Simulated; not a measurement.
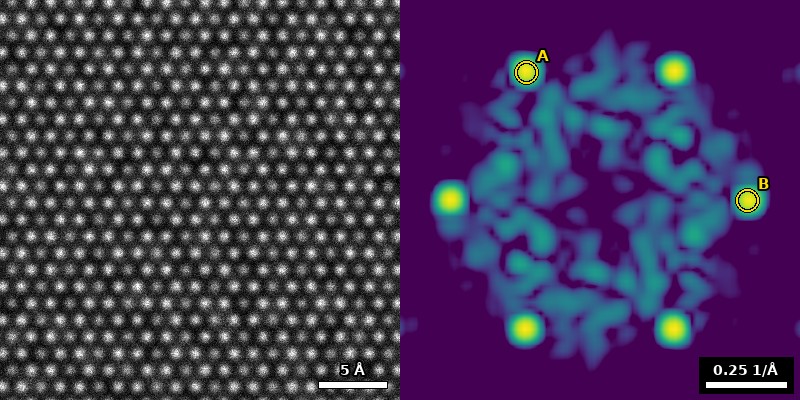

Dark-field STEM-like image of C (P6_3/mmc, No. 194) along [001]. Simulation: incoherent imaging, intensity Z^1.7 per atom, probe width 0.66 Å, thin sample. The probe carries 25 % of its weight in a tail 2.5 times as wide. Shot noise and the speckle of an amorphous layer were added. Structure: the end point of a relaxation with the program, DFT PBEsol, scalar-relativistic, plane waves, PAW.

The right panel is the modulus of the image's Fourier transform on a logarithmic scale.

a = 2.509 Å, b = 2.509 Å, c = 16.472 Å, α = 90.00°, β = 90.00°, γ = 120.00°

Index the marked spots and give their plane spacings (the zone axis points at the viewer; indices equivalent by symmetry, or all signs reversed, are as good).

A: (-1 1 0), d = 2.17 Å; B: (100), d = 2.17 Å. A and B enclose 120°, and every spot obeys the zone law hu + kv + lw = 0 for [001].

Timing: the PBEsol cell relaxation behind this (16 atoms in its input) took 49 s of wall time on one thread (processor not recorded). The program was a development build.
